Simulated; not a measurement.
# Run report: Ge, geometry relaxation (part 1 of 2)

The run: geometry relaxation of Ge (slab, 8 atoms in the cell). Method and program: DFT PBEsol, scalar-relativistic, plane waves, PAW, no spin polarisation.

The structure derives from an entry of the Crystallography Open Database. The input holds or restrains some coordinates. It belongs to a series of runs on one base structure; here: clean slab, lower half held. Figures and captions count atoms from 1; the log counts them from 0 in places.

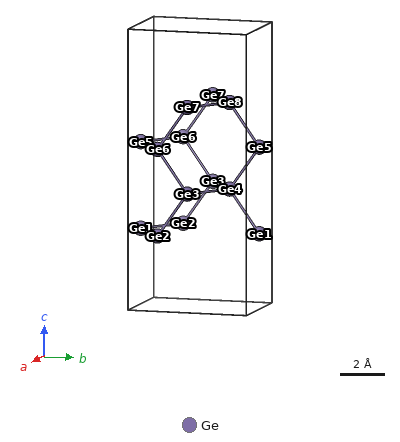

The structure as given in the input (ball-and-stick view of the cell of the calculation, with the vacuum cut short, seen slightly off an axis; atoms are numbered from 1 in the order of the input). An atom can appear more than once, as a periodic image.

### Summary

| quantity | value |
| --- | --- |
| outcome | converged under the restraints of the input |
| electrons treated | 112 |
| free energy | −34024.2707 eV |
| work function, top face | 4.66 eV |
| work function, bottom face | 4.69 eV |
| Fermi energy | −0.274 eV |
| gap on the k-point mesh | none (metallic) |
| final volume | 524.37 Å³ |
| work function (upper face) | 4.66 eV |
| largest force (length of the vector) at the end, held atoms and coordinates included | 0.130 eV/Å |
| hardware | 2 threads of Arm Neoverse V2, 24 GiB of memory available, shared host |
| wall time | 58 s (CPU time 1.9 min) |
| peak memory | 0.9 GiB |

### Input
```yaml
crystal:
  lattice:
    - [4.0133694117, 0.0, 0.0]
    - [0.0, 5.6757614529, 0.0]
    - [0.0, 0.0, 23.0200541176]
  atoms:
    - { symbol: Ge, position: [0.5, 0.0, 0.3692432675] }
    - { symbol: Ge, position: [0.0, 0.25, 0.3692432675] }
    - { symbol: Ge, position: [0.0, 0.5, 0.4564144225] }
    - { symbol: Ge, position: [0.5, 0.75, 0.4564144225] }
    - { symbol: Ge, position: [0.5, 0.0, 0.5435855775] }
    - { symbol: Ge, position: [0.0, 0.25, 0.5435855775] }
    - { symbol: Ge, position: [0.0, 0.5, 0.6307567325] }
    - { symbol: Ge, position: [0.5, 0.75, 0.6307567325] }
basis:
  ecutwfc: 420
kpoints:
  mp_grid: { grid: [7, 5, 1] }
hamiltonian:
  xc: pbesol
scf:
  occupations: { method: gaussian, width: 0.1 }
output:
  forces: true
  eigenvalues: true
relax:
  adjacent_minimum: "off"
  f_tol: 0.03
  max_steps: 70
  constraints: [{ sites: [0, 1, 2, 3] }]
efield:
  axis: 3
  dipole_correction: true
  ramp_width: 0.04
```

Run as:
```bash
dft run input.yaml --threads 2 --pin off --max-ram 5120MiB --backend cpu --events-out ev --progress --plain --runs-dir out
```

### Output
```
Engine: dft, aarch64-unknown-linux-gnu
Pseudopotentials: kind: paw
Pseudopotential: Ge, paw, valence charge 14, recommended cutoff 420 eV (normal), Ge.paw
Functional definition: PBEsol
  exchange = pbesol_x
  correlation = pbesol_c
Crystal: 8 atoms, lattice volume = 524.372 Å³
Basis set: ecut = 420 eV, 10323 PW (Γ), exchange–correlation on 54×80×320 points (8 copies of the dense FFT grid, shifted against one another)
Bands: 68, of which v1, the nominal top of the filled ones, is band 56 counted from 1 (55 counted from 0)
Symmetry: 4 space group operations
k-points: 12 of 35
Non-local potential: Ge, projectors of the file, l = 0: 2, l = 1: 2, l = 2: 3, l = 3: 1
PAW form: soft (Blöchl's): semilocal exchange-correlation on the pseudo side does not see the compensation charge
PAW frozen core: Ge, regenerated for the run's functional, and the local potential with it (the file was generated under x = pbe(κ = 0.804, μ = 0.2195149727645171), c = pbe(β = 0.06672455060314922))
PAW one-centre angular grid: Ge, 590 points (default); XC on 64 Gauss nodes
Initial density: superposition of atomic densities (neutral atoms: chi_scale 0, normalization atom), corrected by the library's trained network
Initial wavefunctions: pseudopotential atomic-orbital guess
Functional: x = pbesol(κ = 0.804, μ = 0.12345679012345678), c = pbesol(β = 0.046)
SCF iter   1: F=—  HF=-34024.267355 eV  |F-HF|=—  |Δ(HF+E_count)|=         —  Δρ=2.37e-3  dr2=4.12e-2  ethr=1.77e-3  p=0.000 e·Å  D=9.85e-15 V/Å  ΔV_dip=-0.00 eV  dr2_dipole=6.75e-8  V_vac-E_F(+/−)=4.74/4.74 eV  ⟨swp⟩=6.8  Hψ=3088  notcnv=0  defer=8
efield: sawtooth ramp at fractional position 0.9800 (placed from the atoms, in the widest stretch of the axis that holds none; the zero of the levels goes with the place), width 0.0400; the density the first Hamiltonian is built on has a dipole p = 0.000 e·Å; the dipole correction subtracts the counter field D = 9.85e-15 V/Å, which shifts the + side's vacuum level by -0.00 eV against the − side's; the planar-averaged density in the ramp window peaks in size at 1.2e-5 e/Å³
preconditioner: auto → LDOS  [metal: Δε(μ)=0.093 eV  Ē_g=21.965 eV  σ=0.100 eV  W_gap=0.49  n_scr=90 (ndim 8)  ℏωp=17.2 eV  f_vac=0.601  D(μ)=4.82/eV (n_scr^D=18)  β→1.0]
SCF iter   2: F=—  HF=-34024.259538 eV  |F-HF|=—  |Δ(HF+E_count)|=   7.82e-3  Δρ=1.07e-3  dr2=1.05e-2  ethr=3.68e-5  p=-0.000 e·Å  D=-1.82e-6 V/Å  ΔV_dip=0.00 eV  dr2_dipole=9.52e-8  V_vac-E_F(+/−)=4.71/4.71 eV  ⟨swp⟩=2.0  Hψ=1698  notcnv=0  defer=56
SCF iter   3: F=—  HF=-34024.257579 eV  |F-HF|=—  |Δ(HF+E_count)|=   1.96e-3  Δρ=4.74e-4  dr2=2.00e-3  ethr=9.39e-6  p=-0.000 e·Å  D=-3.33e-7 V/Å  ΔV_dip=0.00 eV  dr2_dipole=2.11e-9  V_vac-E_F(+/−)=4.70/4.70 eV  ⟨swp⟩=2.0  Hψ=1435  notcnv=0  defer=56
SCF iter   4: F=—  HF=-34024.257039 eV  |F-HF|=—  |Δ(HF+E_count)|=   5.40e-4  Δρ=1.37e-4  dr2=1.99e-4  ethr=1.78e-6  p=0.000 e·Å  D=4.79e-7 V/Å  ΔV_dip=-0.00 eV  dr2_dipole=3.88e-9  V_vac-E_F(+/−)=4.70/4.70 eV  ⟨swp⟩=2.0  Hψ=1433  notcnv=0  defer=56
iter 5 did not close the SCF: its close was put off for the readings that it lacked (scf_convergence_deferred on its scf_iter line)
SCF iter   5: F=-34024.257048 eV  HF=-34024.257057 eV  |F-HF|=8.91e-6  |Δ(HF+E_count)|=   1.82e-5  Δρ=4.97e-5  dr2=2.07e-5  ethr=1.78e-7  p=0.000 e·Å  D=1.03e-7 V/Å  ΔV_dip=-0.00 eV  dr2_dipole=1.02e-11  V_vac-E_F(+/−)=4.69/4.69 eV  ⟨swp⟩=2.0  Hψ=1440  notcnv=0  defer=52
SCF iter   6: F=-34024.257059 eV  HF=-34024.257058 eV  |F-HF|=9.26e-7  |Δ(HF+E_count)|=   9.29e-7  Δρ=1.41e-5  dr2=1.95e-6  ethr=1.85e-8  p=0.000 e·Å  D=7.62e-10 V/Å  ΔV_dip=-0.00 eV  dr2_dipole=4.75e-12  V_vac-E_F(+/−)=4.69/4.69 eV  ⟨swp⟩=10.4  Hψ=3501  notcnv=0
SCF 1 converged in 6 iterations: F = -34024.257059 eV  dr2 = 1.95e-6
  greatest PAW one-centre occupation: 0.998 electrons in one spin orbital (limit 2), on the Ge atom at site 7 (counted from 0), in its partial waves of l = 2
relax step   1: F+E_penalty+E_count = -34024.25705867 eV  Δ(F+E_penalty+E_count) = +0.000e0 eV  max|allowed force component| = 2.262e-1 eV/Å  Δτ_max = 0.0000 Å  (6 SCF iters, dr2 threshold 2.25e-5 eV, accepted)
Initial density: handed on by an earlier stage of this run
Initial wavefunctions: those handed on with the density
iter 1 solved again at ethr=5.43e-6 eV; its pass at ethr=3.10e-3 eV (dr2=6.09e-3 eV) is discarded
SCF iter   1: F=—  HF=-34024.270273 eV  |F-HF|=—  |Δ(HF+E_count)|=         —  Δρ=1.26e-3  dr2=6.12e-3  ethr=5.43e-6  p=-0.000 e·Å  D=-2.37e-7 V/Å  ΔV_dip=0.00 eV  dr2_dipole=7.72e-5  V_vac-E_F(+/−)=4.68/4.68 eV  ⟨swp⟩=2.0  Hψ=2289  notcnv=0  defer=57
efield: sawtooth ramp at fractional position 0.9800 (handed on by an earlier solve), width 0.0400; the density the first Hamiltonian is built on has a dipole p = -0.000 e·Å; the dipole correction subtracts the counter field D = -2.37e-7 V/Å, which shifts the + side's vacuum level by +0.00 eV against the − side's; the planar-averaged density in the ramp window peaks in size at 3.0e-6 e/Å³
preconditioner: auto → LDOS  [metal: Δε(μ)=0.089 eV  Ē_g=22.003 eV  σ=0.100 eV  W_gap=0.47  n_scr=90 (ndim 8)  ℏωp=17.2 eV  f_vac=0.598  D(μ)=4.66/eV (n_scr^D=18)  β→1.0]
SCF iter   2: F=—  HF=-34024.269729 eV  |F-HF|=—  |Δ(HF+E_count)|=   5.43e-4  Δρ=3.09e-4  dr2=1.17e-3  ethr=5.43e-6  p=0.001 e·Å  D=3.73e-4 V/Å  ΔV_dip=-0.01 eV  dr2_dipole=1.03e-4  V_vac-E_F(+/−)=4.68/4.68 eV  ⟨swp⟩=2.5  Hψ=1225  notcnv=0  defer=57
SCF iter   3: F=—  HF=-34024.269627 eV  |F-HF|=—  |Δ(HF+E_count)|=   1.02e-4  Δρ=1.36e-4  dr2=3.11e-4  ethr=1.05e-6  p=0.002 e·Å  D=6.40e-4 V/Å  ΔV_dip=-0.01 eV  dr2_dipole=3.03e-5  V_vac-E_F(+/−)=4.67/4.69 eV  ⟨swp⟩=2.0  Hψ=1436  notcnv=0  defer=57
SCF iter   4: F=—  HF=-34024.269577 eV  |F-HF|=—  |Δ(HF+E_count)|=   5.05e-5  Δρ=5.19e-5  dr2=6.31e-5  ethr=2.78e-7  p=0.002 e·Å  D=6.71e-4 V/Å  ΔV_dip=-0.02 eV  dr2_dipole=1.34e-5  V_vac-E_F(+/−)=4.67/4.69 eV  ⟨swp⟩=2.0  Hψ=895  notcnv=0  defer=57
SCF iter   5: F=—  HF=-34024.269571 eV  |F-HF|=—  |Δ(HF+E_count)|=   5.95e-6  Δρ=1.76e-5  dr2=3.91e-6  ethr=5.64e-8  p=0.002 e·Å  D=6.82e-4 V/Å  ΔV_dip=-0.02 eV  dr2_dipole=8.86e-9  V_vac-E_F(+/−)=4.67/4.69 eV  ⟨swp⟩=2.0  Hψ=847  notcnv=0  defer=57
SCF iter   6: F=-34024.269570 eV  HF=-34024.269570 eV  |F-HF|=7.39e-8  |Δ(HF+E_count)|=   5.81e-7  Δρ=2.88e-6  dr2=9.54e-8  ethr=2.86e-9  p=0.002 e·Å  D=7.03e-4 V/Å  ΔV_dip=-0.02 eV  dr2_dipole=2.58e-10  V_vac-E_F(+/−)=4.67/4.69 eV  ⟨swp⟩=12.3  Hψ=3367  notcnv=0
SCF 2 converged in 6 iterations: F = -34024.269570 eV  dr2 = 9.54e-8
  greatest PAW one-centre occupation: 0.998 electrons in one spin orbital (limit 2), on the Ge atom at site 1 (counted from 0), in its partial waves of l = 2
relax step   2: F+E_penalty+E_count = -34024.26957012 eV  Δ(F+E_penalty+E_count) = -1.251e-2 eV  max|allowed force component| = 7.350e-2 eV/Å  Δτ_max = 0.0438 Å  (6 SCF iters, dr2 threshold 3.20e-6 eV, accepted)
SCF iter   1: F=—  HF=-34024.270727 eV  |F-HF|=—  |Δ(HF+E_count)|=         —  Δρ=3.84e-4  dr2=6.08e-4  ethr=4.56e-6  p=0.002 e·Å  D=7.02e-4 V/Å  ΔV_dip=-0.02 eV  dr2_dipole=1.85e-5  V_vac-E_F(+/−)=4.67/4.68 eV  ⟨swp⟩=2.0  Hψ=1322  notcnv=0  defer=58
efield: sawtooth ramp at fractional position 0.9800 (handed on by an earlier solve), width 0.0400; the density the first Hamiltonian is built on has a dipole p = 0.002 e·Å; the dipole correction subtracts the counter field D = 7.02e-4 V/Å, which shifts the + side's vacuum level by -0.02 eV against the − side's; the planar-averaged density in the ramp window peaks in size at 4.1e-6 e/Å³
preconditioner: auto → LDOS  [insulator: Δε(μ)=0.098 eV  Ē_g=22.000 eV  σ=0.100 eV  W_gap=0.50  n_scr=90 (ndim 8)  ℏωp=17.2 eV  f_vac=0.598  D(μ)=4.58/eV (n_scr^D=18)  ε∞_Penn≈1.6  β→1.0]
SCF iter   2: F=—  HF=-34024.270694 eV  |F-HF|=—  |Δ(HF+E_count)|=   3.25e-5  Δρ=1.16e-4  dr2=1.53e-4  ethr=5.43e-7  p=0.003 e·Å  D=9.48e-4 V/Å  ΔV_dip=-0.02 eV  dr2_dipole=5.23e-6  V_vac-E_F(+/−)=4.66/4.69 eV  ⟨swp⟩=2.4  Hψ=1642  notcnv=0  defer=58
SCF iter   3: F=—  HF=-34024.270661 eV  |F-HF|=—  |Δ(HF+E_count)|=   3.29e-5  Δρ=4.53e-5  dr2=3.09e-5  ethr=1.37e-7  p=0.003 e·Å  D=9.08e-4 V/Å  ΔV_dip=-0.02 eV  dr2_dipole=9.06e-7  V_vac-E_F(+/−)=4.66/4.69 eV  ⟨swp⟩=2.0  Hψ=1435  notcnv=0  defer=58
SCF iter   4: F=—  HF=-34024.270738 eV  |F-HF|=—  |Δ(HF+E_count)|=   7.69e-5  Δρ=1.09e-5  dr2=1.89e-6  ethr=2.76e-8  p=0.003 e·Å  D=9.26e-4 V/Å  ΔV_dip=-0.02 eV  dr2_dipole=6.27e-8  V_vac-E_F(+/−)=4.66/4.69 eV  ⟨swp⟩=2.0  Hψ=919  notcnv=0  defer=58
SCF iter   5: F=—  HF=-34024.270738 eV  |F-HF|=—  |Δ(HF+E_count)|=   1.87e-7  Δρ=3.39e-6  dr2=1.31e-7  ethr=1.69e-9  p=0.003 e·Å  D=9.47e-4 V/Å  ΔV_dip=-0.02 eV  dr2_dipole=4.76e-9  V_vac-E_F(+/−)=4.66/4.69 eV  ⟨swp⟩=2.0  Hψ=939  notcnv=0  defer=58
SCF iter   6: F=-34024.270738 eV  HF=-34024.270738 eV  |F-HF|=1.10e-8  |Δ(HF+E_count)|=   1.21e-8  Δρ=9.49e-7  dr2=1.00e-8  ethr=8.93e-11  p=0.003 e·Å  D=9.51e-4 V/Å  ΔV_dip=-0.02 eV  dr2_dipole=2.68e-11  V_vac-E_F(+/−)=4.66/4.69 eV  ⟨swp⟩=11.2  Hψ=3204  notcnv=0
SCF 3 converged in 6 iterations: F = -34024.270738 eV  dr2 = 1.00e-8
relax step   3: F+E_penalty+E_count = -34024.27073848 eV  Δ(F+E_penalty+E_count) = -1.168e-3 eV  max|allowed force component| = 6.167e-3 eV/Å  Δτ_max = 0.0151 Å  (6 SCF iters, accepted)
```

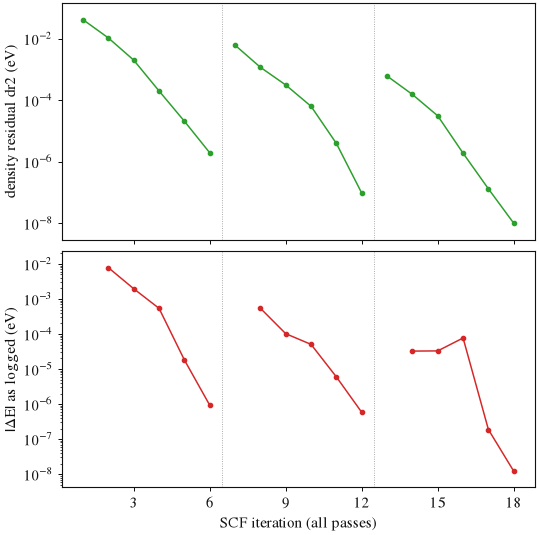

Convergence of the self-consistent field: density residual dr2 and size of the energy change against the SCF iteration. The dotted lines part the SCF passes of the relaxation: geometry steps, rejected trials and re-solves on a re-selected basis. The passes take 6, 6 and 6 iterations.

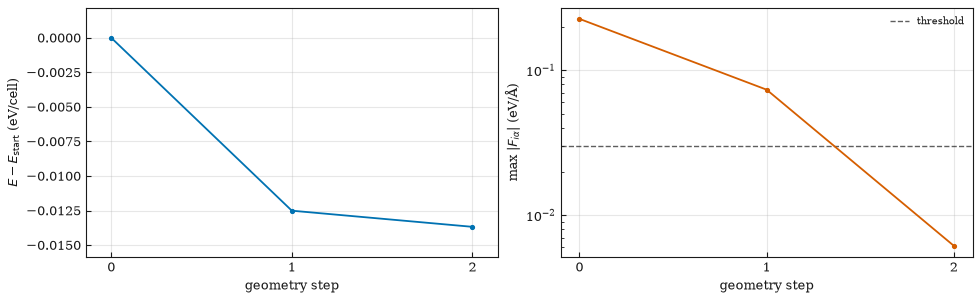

Progress of the restrained relaxation, step by step (the first geometry is step 0 here and step 1 in the log).
